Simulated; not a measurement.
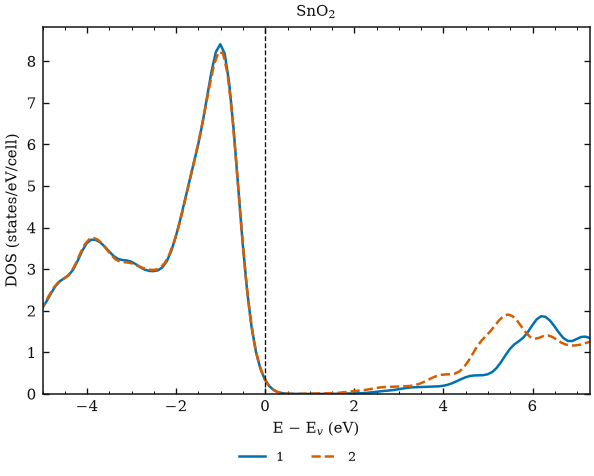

Total densities of states of rutile-type SnO$_{2}$, space group P4_2/mnm, 6 atoms in the cell (a = 4.738 Å, c = 3.187 Å (tetragonal axes)), by two methods on the same cell. The DOS curves are built from the levels of the k mesh with Gaussians 0.55 eV wide, which also blur the band edges; ripples of that width can come from the mesh. Each is counted from its own valence-band top.

> Which curve is which? The methods: r2SCAN, PBE.

1 is r2SCAN; 2 is PBE. r2SCAN gives a gap of 1.96 eV and PBE gives a gap of 1.28 eV.

Settings. r2SCAN: built-in PAW, no spin polarisation, no spin-orbit coupling, 6×6×8 k mesh, 500 eV cutoff, Fermi-Dirac smearing of 0.05 eV. PBE: built-in PAW, no spin polarisation, no spin-orbit coupling, 6×6×8 k mesh, 420 eV cutoff, Fermi-Dirac smearing of 0.05 eV.

Gaps are the smallest over all k points computed. The cell is at 11 GPa in PBE and 3 GPa in r2SCAN. LDA, GGA and most meta-GGA functionals understate gaps. r2SCAN: the PAW data sets were made with another functional.

Wall time of the runs with 6 atoms in the input: PBE band structure, 16 s; r2SCAN band structure, 31 s. They ran on 2 threads of Intel Xeon at 2.5 GHz (Skylake/Cascade Lake). The times give a sense of scale, and aren't a controlled comparison. The hosts were shared, and the program was a development build.
